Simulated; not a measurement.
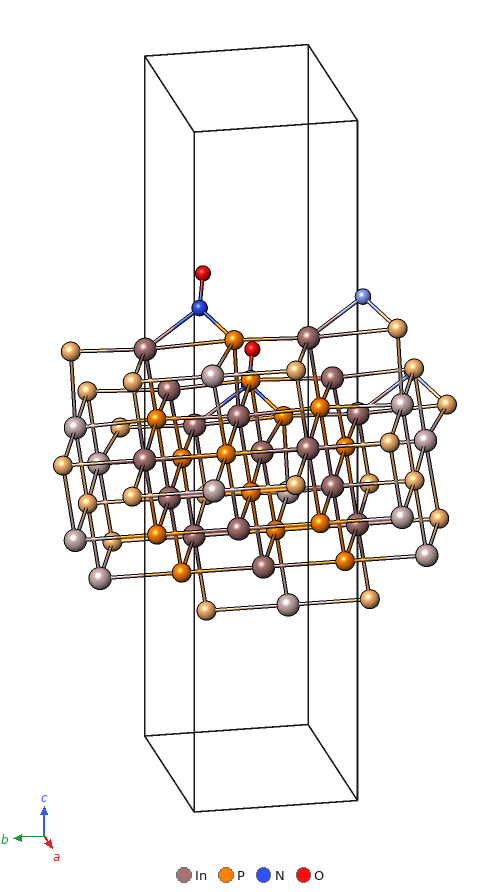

The image is a ball-and-stick drawing of a crystal, viewed from a general direction. The edges of the simulation cell are marked. Bonds that leave the box are completed with the atoms at their other ends, in fainter colours. Cell: a = 7.835 Å, b = 5.540 Å, c = 23.876 Å, α = 90.00°, β = 90.00°, γ = 90.00°.

- Formula: In₈P₈NO.
- The cell has 18 atoms, namely 8 In, 8 P, 1 N, 1 O.
- The neighbours of N is one In, one P and one O (about 2.3 Å to In, 1.7 Å to P, 1.2 Å to O). About every O there is one N at about 1.2 Å.
- The bonds build In8P8NO layers parallel to (001).

The model was built from a structure as deposited in the Crystallography Open Database, from which, or from its relaxed cell, a slab was cut and an adsorbate added. The atoms were relaxed in a fixed cell with the program, DFT PBE, scalar-relativistic, plane waves, PAW, but for eight held in place.

Some atoms were held in place while the others relaxed, and force components of up to 0.9 eV/Å remain on the held ones.

The PBE relaxation behind this (18 atoms in its input) needed 8.3 min of wall time on 4 threads of AMD EPYC 9R45 (Zen 5), with a peak memory of 2.9 GiB. Command: `dft run input.yaml --threads 4 --pin off --max-ram 10240MiB --backend cpu --events-out ev --progress --plain --runs-dir out`. The host was shared, and the program was a development build.
